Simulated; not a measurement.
TiIn15O24 (charge +1): single-point calculation (part 1 of 2)

- system: TiIn15O24 (defect cell, 40 atoms in the cell, total charge +1)
- method: DFT PBE, scalar-relativistic, plane waves, PAW, spin-polarised

The structure derives from an entry of the Crystallography Open Database.

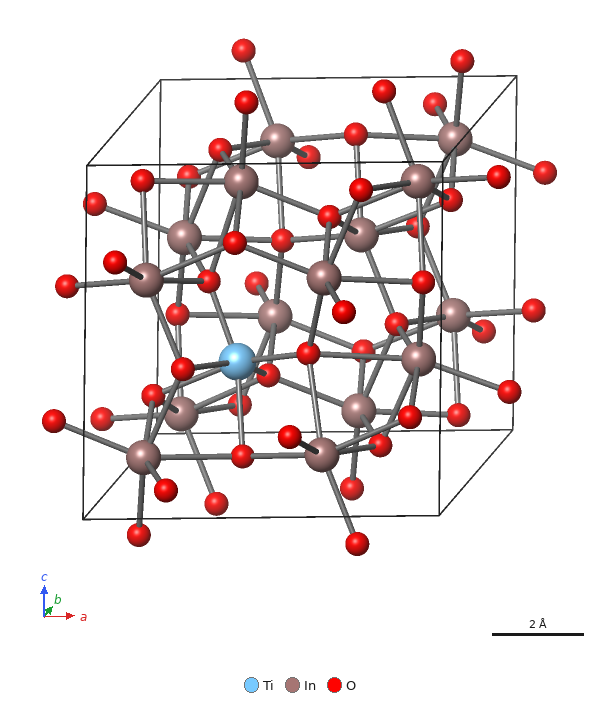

*The structure as given in the input (ball-and-stick view of the cell of the calculation, seen slightly off an axis; bonded neighbours outside the cell are drawn too). An atom can appear more than once, as a periodic image.*

Near neighbours in the periodic cell (some may lie outside the picture): Ti has 6 O at 1.89 to 2.15 Å; In has 6 O at 2.11 to 2.48 Å; O has 4 In at 2.11 to 2.28 Å; O has 3 In at 2.12 to 2.48 Å and 1 Ti at 1.89 to 2.15 Å.

### The input
```yaml
crystal:
  lattice:
    - [-5.487, -3.167921, 4.836667]
    - [5.487, -3.167921, 4.836667]
    - [0.0, 6.335842, 4.836667]
  atoms:
    - { symbol: Ti, position: [0.3561857162, 0.3557750762, 0.3557473186], spin: 0.2 }
    - { symbol: In, position: [0.8585314715, 0.8572558661, 0.3589574952] }
    - { symbol: In, position: [0.8576148531, 0.3588428167, 0.8582601005] }
    - { symbol: In, position: [0.3591620348, 0.8582381642, 0.8572889553] }
    - { symbol: In, position: [0.1398406221, 0.1395464148, 0.1396544816] }
    - { symbol: In, position: [0.6403222958, 0.6399399963, 0.1450997511] }
    - { symbol: In, position: [0.6402721836, 0.1450378612, 0.6400322968] }
    - { symbol: In, position: [0.1454077563, 0.6399671989, 0.6399244366] }
    - { symbol: In, position: [0.6417115182, 0.6413853771, 0.6414361081] }
    - { symbol: In, position: [0.1419370332, 0.141262166, 0.6403136641] }
    - { symbol: In, position: [0.1415101558, 0.6402540188, 0.1416508505] }
    - { symbol: In, position: [0.6406150849, 0.1415383317, 0.1412953816] }
    - { symbol: In, position: [0.8577072036, 0.8573470961, 0.8573569716] }
    - { symbol: In, position: [0.3610633563, 0.3558314053, 0.8637614218] }
    - { symbol: In, position: [0.3561227345, 0.8637117571, 0.3607721931] }
    - { symbol: In, position: [0.8639944291, 0.3607348744, 0.3559165609] }
    - { symbol: O, position: [0.6018286114, 0.3976536379, 0.7517193461] }
    - { symbol: O, position: [0.1033865806, 0.8974800051, 0.7498343693] }
    - { symbol: O, position: [0.1130059447, 0.3944872711, 0.2525528314] }
    - { symbol: O, position: [0.5994483318, 0.8964888628, 0.2513704128] }
    - { symbol: O, position: [0.7519493617, 0.6014998457, 0.3976887585] }
    - { symbol: O, position: [0.2528931348, 0.1127341179, 0.3945780261] }
    - { symbol: O, position: [0.2516425419, 0.599147245, 0.8965409121] }
    - { symbol: O, position: [0.7501011952, 0.1030111471, 0.8975302168] }
    - { symbol: O, position: [0.3979672119, 0.7516055296, 0.6014997313] }
    - { symbol: O, position: [0.8968352535, 0.2513376797, 0.5992287312] }
    - { symbol: O, position: [0.8977678222, 0.7497846573, 0.1030656833] }
    - { symbol: O, position: [0.3948464747, 0.2525833522, 0.1127890172] }
    - { symbol: O, position: [0.3988106044, 0.5734622007, 0.2638857036], spin: 0.2 }
    - { symbol: O, position: [0.8939671326, 0.1049834282, 0.2536553521] }
    - { symbol: O, position: [0.9004813898, 0.6014866543, 0.7467253901] }
    - { symbol: O, position: [0.3964349834, 0.1052929903, 0.7514730591] }
    - { symbol: O, position: [0.2643041426, 0.39851767, 0.5734677569], spin: 0.2 }
    - { symbol: O, position: [0.746967587, 0.9000840206, 0.6015731184] }
    - { symbol: O, position: [0.7517439282, 0.3960959023, 0.1053232116] }
    - { symbol: O, position: [0.2539397156, 0.8936989073, 0.1050318233] }
    - { symbol: O, position: [0.573871839, 0.2639553884, 0.3985312574], spin: 0.2 }
    - { symbol: O, position: [0.1056193395, 0.7514174353, 0.3961169162] }
    - { symbol: O, position: [0.1053483181, 0.253584205, 0.8937454043] }
    - { symbol: O, position: [0.6017550362, 0.7465995016, 0.9001603584] }
magnetization:
  spin_polarized: true
total_charge: 1
basis:
  ecutwfc: 420
  fft_grid_basis: typed
kpoints:
  mp_grid: { grid: [3, 3, 3] }
hamiltonian:
  xc: pbe
  pseudopotentials: { kind: paw }
scf:
  occupations: { method: gaussian, width: 0.05 }
output:
  forces: true
  stress: false
  eigenvalues: true
  bader: true
  write_density: true
  volumetric_format: npy
  populations: true
```

Run on 4 threads of Intel Xeon (Granite Rapids), 32 GiB of memory available, shared host.

Run as:
```bash
dft run input.yaml --threads 4 --pin off --max-ram 10240MiB --backend cpu --events-out ev --progress --plain --runs-dir out
```

### What the program printed
```
Engine: dft, x86_64-unknown-linux-gnu
Pseudopotentials: kind: paw
Pseudopotential: Ti, paw, valence charge 12, recommended cutoff 420 eV (normal), Ti.paw
Pseudopotential: In, paw, valence charge 13, recommended cutoff 420 eV (normal), In.paw
Pseudopotential: O, paw, valence charge 6, recommended cutoff 420 eV (normal), O.paw
Functional definition: PBE
  parameter kappa = 0.804
  parameter beta = 0.06672455060314922
  exchange = pbe_x(kappa = kappa, mu = beta*pi^2/3)
  correlation = pbe_c(beta = beta)
Crystal: 40 atoms, lattice volume = 504.437 Å³
Basis set: ecut = 420 eV, 9899 PW (Γ), exchange–correlation on 108×108×108 points (8 copies of the dense FFT grid, shifted against one another)
Bands: 216, of which v1, the nominal top of the filled ones, is band 175 counted from 1 (174 counted from 0)
Symmetry: 1 space group operations
Space group: P1 (ITA 1), of the structure as read, at distance tolerance 8.0e-5 Å
Magnetic group: BNS 1.1 (UNI 1), of the structure as read, at distance tolerance 8.0e-5 Å
k-points: 14 of 27 (time reversal used)
Non-local potential: Ti, projectors of the file, l = 0: 3, l = 1: 2, l = 2: 3, l = 3: 1
Non-local potential: In, projectors of the file, l = 0: 2, l = 1: 2, l = 2: 2, l = 3: 2
Non-local potential: O, projectors of the file, l = 0: 2, l = 1: 2, l = 2: 1
PAW form: soft (Blöchl's): semilocal exchange-correlation on the pseudo side does not see the compensation charge
PAW one-centre angular grid: Ti, 590 points (default); XC on 64 Gauss nodes
PAW one-centre angular grid: In, 590 points (default); XC on 64 Gauss nodes
PAW one-centre angular grid: O, 110 points (default); XC on 64 Gauss nodes
Initial density: superposition of atomic densities (chi_scale 0.1, normalization cell, long waves kept (reshape's long-wave potential 0.08 eV rms))
Starting moments: Σ|m| = 0.8 μB on 4 of 40 sites
Initial wavefunctions: pseudopotential atomic-orbital guess
Functional: x = pbe(κ = 0.804, μ = 0.2195149727645171), c = pbe(β = 0.06672455060314922)
SCF iter   1: F=—  HF=-100104.626939 eV  |F-HF|=—  |Δ(HF+E_count)|=         —  Δρ=3.97e-2 (↑3.97e-2 ↓3.86e-2)  dr2=2.34e1  dr2_m=1.08e-1  M=0.000 μB ∫|m|=0.077 μB  β_m=0.30  ethr=3.10e-3  ⟨swp⟩=5.0  Hψ=23603  notcnv=0  defer=643
Mixer restart at iter 1: flushing history
preconditioner: auto → Resta (q_TF=auto, 2.567 Å⁻¹)  ε∞=4.5  [insulator: Δε(μ)=0.840 eV  Ē_g=16.317 eV  σ=0.050 eV  W_gap=1.00  n_scr=152 (ndim 8)  ℏωp=30.6 eV  f_vac=0.000  D(μ)=0.00/eV (n_scr^D=0)  ε∞_Penn≈4.5]
spin=Collinear: Resta preconditioning applied to the charge; magnetization (m = ρ↑ − ρ↓) channel mixes plain (no charge-response kernel on spin).
SCF iter   2: F=—  HF=-100101.269996 eV  |F-HF|=—  |Δ(HF+E_count)|=    3.36e0  Δρ=2.58e-2 (↑2.56e-2 ↓2.58e-2)  dr2=9.57e0  dr2_m=5.66e-2  M=0.000 μB ∫|m|=0.060 μB  β_m=0.54  ethr=3.10e-3  ⟨swp⟩=2.0  Hψ=7102  notcnv=0  defer=1018
SCF iter   3: F=—  HF=-100101.971047 eV  |F-HF|=—  |Δ(HF+E_count)|=   7.01e-1  Δρ=6.16e-3 (↑5.93e-3 ↓6.16e-3)  dr2=7.96e-1  dr2_m=2.97e-3  M=0.000 μB ∫|m|=0.020 μB  β_m=0.63  ethr=2.73e-3  ⟨swp⟩=2.0  Hψ=10294  notcnv=0  defer=1018
SCF iter   4: F=—  HF=-100102.216026 eV  |F-HF|=—  |Δ(HF+E_count)|=   2.45e-1  Δρ=2.81e-3 (↑2.81e-3 ↓2.76e-3)  dr2=1.33e-1  dr2_m=4.39e-5  M=0.000 μB ∫|m|=0.007 μB  β_m=0.71  ethr=2.27e-4  ⟨swp⟩=2.0  Hψ=11050  notcnv=0  defer=1018
SCF iter   5: F=—  HF=-100102.231086 eV  |F-HF|=—  |Δ(HF+E_count)|=   1.51e-2  Δρ=1.21e-3 (↑1.21e-3 ↓1.20e-3)  dr2=3.10e-2  dr2_m=2.15e-6  M=0.000 μB ∫|m|=0.002 μB  β_m=0.75  ethr=3.81e-5  ⟨swp⟩=2.0  Hψ=8615  notcnv=0  defer=1018
SCF iter   6: F=—  HF=-100102.238726 eV  |F-HF|=—  |Δ(HF+E_count)|=   7.64e-3  Δρ=7.08e-4 (↑7.05e-4 ↓7.08e-4)  dr2=8.95e-3  dr2_m=5.21e-7  M=0.000 μB ∫|m|=0.000 μB  β_m=0.67  ethr=8.86e-6  ⟨swp⟩=2.0  Hψ=10914  notcnv=0  defer=1018
SCF iter   7: F=—  HF=-100102.239710 eV  |F-HF|=—  |Δ(HF+E_count)|=   9.85e-4  Δρ=2.14e-4 (↑2.12e-4 ↓2.14e-4)  dr2=1.04e-3  dr2_m=2.32e-7  M=0.000 μB ∫|m|=0.000 μB  β_m=0.81  ethr=2.56e-6  ⟨swp⟩=2.0  Hψ=8128  notcnv=0  defer=1018
SCF iter   8: F=—  HF=-100102.240701 eV  |F-HF|=—  |Δ(HF+E_count)|=   9.91e-4  Δρ=9.25e-5 (↑9.25e-5 ↓9.18e-5)  dr2=1.46e-4  dr2_m=2.78e-9  M=0.000 μB ∫|m|=0.000 μB  β_m=0.83  ethr=2.96e-7  ⟨swp⟩=2.0  Hψ=11044  notcnv=0  defer=1018
SCF iter   9: F=—  HF=-100102.240779 eV  |F-HF|=—  |Δ(HF+E_count)|=   7.81e-5  Δρ=5.68e-5 (↑5.68e-5 ↓5.64e-5)  dr2=5.85e-5  dr2_m=2.10e-9  M=0.000 μB ∫|m|=0.000 μB  β_m=0.74  ethr=4.17e-8  ⟨swp⟩=2.0  Hψ=10920  notcnv=0  defer=1018
SCF iter  10: F=—  HF=-100102.240786 eV  |F-HF|=—  |Δ(HF+E_count)|=   6.40e-6  Δρ=2.64e-5 (↑2.62e-5 ↓2.64e-5)  dr2=1.31e-5  dr2_m=3.11e-9  M=0.000 μB ∫|m|=0.000 μB  β_m=0.69  ethr=1.67e-8  ⟨swp⟩=2.0  Hψ=10512  notcnv=0  defer=1018
SCF iter  11: F=—  HF=-100102.240786 eV  |F-HF|=—  |Δ(HF+E_count)|=   6.89e-7  Δρ=9.13e-6 (↑9.13e-6 ↓8.87e-6)  dr2=1.66e-6  dr2_m=5.37e-10  M=0.000 μB ∫|m|=0.000 μB  β_m=0.78  ethr=3.73e-9  ⟨swp⟩=2.0  Hψ=7668  notcnv=0  defer=1018
SCF iter  12: F=—  HF=-100102.240787 eV  |F-HF|=—  |Δ(HF+E_count)|=   8.54e-7  Δρ=5.22e-6 (↑5.17e-6 ↓5.22e-6)  dr2=5.01e-7  dr2_m=6.79e-11  M=0.000 μB ∫|m|=0.000 μB  β_m=0.69  ethr=4.73e-10  ⟨swp⟩=2.0  Hψ=10342  notcnv=0  defer=1018
SCF iter  13: F=—  HF=-100102.240787 eV  |F-HF|=—  |Δ(HF+E_count)|=   1.88e-8  Δρ=1.86e-6 (↑1.83e-6 ↓1.86e-6)  dr2=6.25e-8  dr2_m=2.64e-12  M=0.000 μB ∫|m|=0.000 μB  β_m=0.68  ethr=1.43e-10  ⟨swp⟩=2.0  Hψ=8196  notcnv=0  defer=1018
SCF iter  14: F=-100102.240787 eV  HF=-100102.240787 eV  |F-HF|=2.24e-9  |Δ(HF+E_count)|=   2.71e-8  Δρ=6.25e-7 (↑6.25e-7 ↓6.21e-7)  dr2=8.41e-9  dr2_m=2.09e-13  M=0.000 μB ∫|m|=0.000 μB  ethr=1.78e-11  ⟨swp⟩=10.0  Hψ=29856  notcnv=0
SCF 1 converged in 14 iterations: F = -100102.240787 eV  dr2 = 8.41e-9
  greatest PAW one-centre occupation: 0.999 electrons in one spin orbital (limit 2), on the Ti atom at site 0 (counted from 0), in its partial waves of l = 0
```

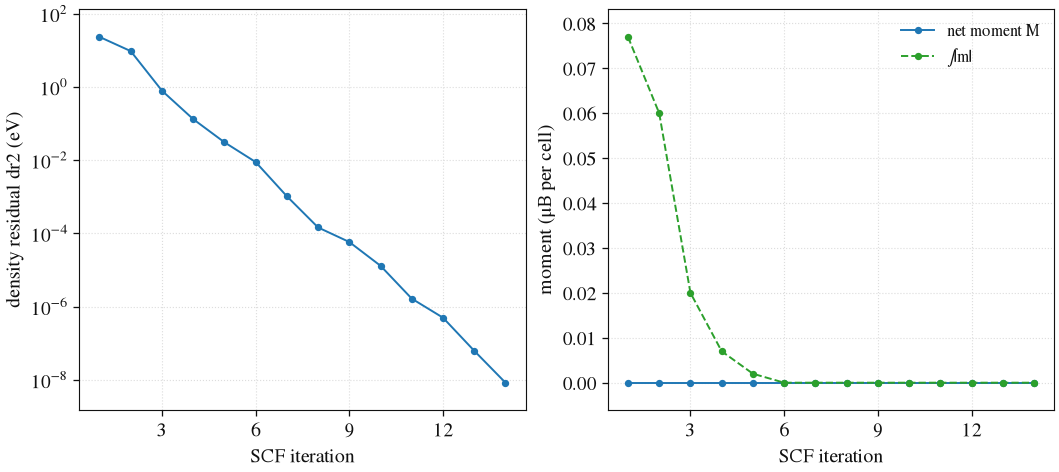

*Convergence of the self-consistent field: density residual dr2 and magnetic moment against the SCF iteration.*

The residual falls at every step. The net moment stays at 0.0 μB per cell, and ∫|m| falls to zero.

```
WARN: the starting moments were not kept: the SCF closed with an absolute magnetisation of 6.6e-7 μB, where they sum to 0.8 μB in size (4 sites). That is at most 0.1 of that sum. Measured as dr2_m measures the in/out step, that magnetisation stands 1.3e-14 eV from none, at or under the dr2_threshold of 1.0e-7 eV: it is no larger than a step whose dr2_m would equal this threshold. The system may hold no moment; this SCF shows only that its start led to no more than that. To try another start: raise the starting moments (crystal.atoms[].spin, magnetization.per_species, magnetization.initial_magnetization, or on a non-collinear deck that types none of these the spinor_matrix: blocks that start its atoms; where the total moment is fixed, keep their sum and leave initial_magnetization as it is; typed ones take the place of any that the run laid by itself, positive ones on a crystal's lanthanoids without a Hubbard term where scf.initial_density.shell_occupations: [] is typed) or, if the notice of its spin-set hold's release reads "site moments contracting" or "site moments show no strong build", lengthen the hold (scf.mixing.spin_hold: { on: { confirm: 4 } }). Each may lead to a state that holds a moment. A second SCF, from the converged charge density, with the starting moments and any scf.initial_density.shell_occupations laid on it anew, would have followed, and was not run: the deck does not ask for one (magnetization.retry_lost_moments is false, the default). To let it run, set magnetization.retry_lost_moments: true and run the deck again, where that key's refused combinations let it; where memory then withholds it, that run's warning says so.
SCF converged after 14 iterations
Magnetization: 0.0000 μB (175.0000 up, 175.0000 down)
Absolute magnetization: 0.0000 μB (∫|ρ↑−ρ↓|, with the PAW one-centre terms)
Spin contamination: 0.0000 ħ² per cell (⟨S²⟩ above its minimum at these occupations)
Per-site moments (μB) at R_I (Å): [(4.532233396945794e-8, 0.7788720136636809), (-1.2034668741550702e-9, 0.8755013044585588), (-1.1945918306779657e-9, 0.8755733281639696), (-1.091682444021779e-9, 0.875550336051552), (-1.944784459568838e-9, 0.8834333423334991), (-2.0864805975826716e-9, 0.8741738464365949), (-2.081331884232893e-9, 0.8741966012601343), (-1.8732038331692735e-9, 0.8742466740307553), (-1.073331795183285e-9, 0.8755220949655866), (-2.0160420592108474e-9, 0.8740204949376801), (-1.9932892312286233e-9, 0.8739334385371499), (-2.0235241260387343e-9, 0.8739163680916803), (-6.431209427650398e-10, 0.8782629135332064), (-2.2404921496839995e-9, 0.8694625359520671), (-2.240758265678319e-9, 0.8694679245124265), (-2.2096725078207005e-9, 0.869454100328631), (1.002737173020961e-8, 0.8700070362313075), (2.6867053626476456e-9, 0.8740204949376801), (1.4910193755045852e-8, 0.876521094752515), (1.3457186260064947e-8, 0.8694679245124265), (1.1038114406679036e-8, 0.869979632145832), (1.4887838840304479e-8, 0.876503387183086), (1.1177336863835567e-8, 0.8694625359520671), (3.977989101761608e-9, 0.8739163680916803), (1.0257415863280065e-8, 0.8699869134446087), (1.2558366522540854e-8, 0.869454100328631), (3.3286906030348097e-9, 0.8739334385371499), (1.4763079678092299e-8, 0.8766980441136576), (-1.5662697619359092e-8, 0.7788720136636809), (9.584512978620506e-9, 0.8792809693847952), (1.937992061262432e-10, 0.8742466740307553), (1.1389511942340839e-8, 0.8771323187171389), (-1.775441234638554e-8, 0.7790736344637046), (4.579867368358545e-9, 0.8741966012601343), (1.213779670257935e-8, 0.877148152154999), (1.0672575173652859e-8, 0.8792513564988101), (-1.6923369528242116e-8, 0.7789322892688815), (1.0589779602559365e-8, 0.8770808369364382), (1.2697177911510011e-8, 0.8792764388862305), (8.171450540552301e-10, 0.8741738464365949)]
Free energy (F): -100102.240787 eV
Harris-Foulkes:  -100102.240787 eV  (|F-HF|=2.24e-9)
Internal energy: -100102.240787 eV  (E = F + TS)
E sigma→0 (E₀):  -100102.240787 eV
Fermi energy:    9.603207 eV
--- Per-component energies (eV) ---
  E_band       = -78.765167
  E_kinetic    = 8147.136712
  E_local      = -23393.258343  (includes V_loc(G=0)·N_el)
  E_nonlocal   = 6724.662570
  E_hartree    = 8995.128370
  E_xc         = -5067.425504
  E_vxc        = -3838.413065  (∫ρ·V_xc dr)
  E_paw        = -67252.422862  (= ΣΔE_a)
  E_vpaw       = -5709.212241  (= ΣTr[D̂ρ^β])
  E_aug_tail   = 0.058189  (compensation charges beyond the density's cutoff)
  E_ewald      = -28256.119919
  E_smearing   = -0.000000  (= −TS)
  E_closure    = -0.000000  (closes the sum)
  E_deformation_potential = 17.796276  (in the stress; not in F)
  Σ components = -100102.240787   (vs F -100102.240787, Δ=0.00e0)
--- Forces (eV/Å), atoms counted from 1 ---
  atom   1  Ti     0.00462487     0.00376608    -0.04885812
  atom   2  In    -0.00846356     0.00709640    -0.02972917
  atom   3  In     0.01581472     0.00440293    -0.02443895
  atom   4  In    -0.00927727    -0.00953299    -0.02693202
  atom   5  In    -0.00122941    -0.00466341     0.02155831
  atom   6  In     0.00080049     0.01098484     0.02079573
  atom   7  In     0.01462724    -0.00555152     0.02591514
  atom   8  In    -0.01298215    -0.00054872     0.02586807
  atom   9  In    -0.00082324     0.00440148     0.00565504
  atom  10  In     0.00306253    -0.01354004     0.03403139
  atom  11  In    -0.01535187    -0.00231325     0.03109219
  atom  12  In     0.01460516     0.00618250     0.03181781
  atom  13  In     0.00027832     0.00572606    -0.03605178
  atom  14  In    -0.00429765    -0.01989396    -0.02754331
  atom  15  In    -0.01617244     0.01225579    -0.02856351
  atom  16  In     0.01841411     0.00064663    -0.03092084
  atom  17  O      0.01269598     0.00267048     0.00658813
  atom  18  O      0.01729494     0.00488712     0.00337087
  atom  19  O      0.03534276     0.00776659    -0.00512532
  atom  20  O      0.00995548     0.00382283    -0.00604659
  atom  21  O     -0.01054576     0.01146878     0.01040153
  atom  22  O     -0.02292652     0.02685144    -0.00847697
  atom  23  O     -0.00638141     0.00899165    -0.00799781
  atom  24  O     -0.01556604     0.00856111     0.00445027
  atom  25  O     -0.00292026    -0.01525731     0.01026291
  atom  26  O     -0.00429034    -0.01133514    -0.00959480
  atom  27  O     -0.00073067    -0.01741174     0.00729399
  atom  28  O     -0.01619920    -0.03177285    -0.00774374
  atom  29  O      0.04278484    -0.08953409     0.03823457
  atom  30  O     -0.02554290    -0.00382956    -0.01790393
  atom  31  O     -0.01401421     0.00425107     0.00299030
  atom  32  O     -0.01639398     0.00781513    -0.00224296
  atom  33  O      0.05698432     0.08328192     0.03430353
  atom  34  O      0.00328300    -0.01862760     0.00522442
  atom  35  O     -0.00176800    -0.01762260    -0.00230749
  atom  36  O      0.01893834    -0.01516269    -0.01997566
  atom  37  O     -0.10167905     0.01090436     0.03676050
  atom  38  O      0.01884093     0.01012803    -0.00348175
  atom  39  O      0.00687900     0.02381945    -0.02061894
  atom  40  O      0.01232891     0.00591482     0.00793923
  max |Σ_I F_I| component: 2.61e-7 eV/Å
--- Band table (eV; the first three rows and the last of 28) ---
```
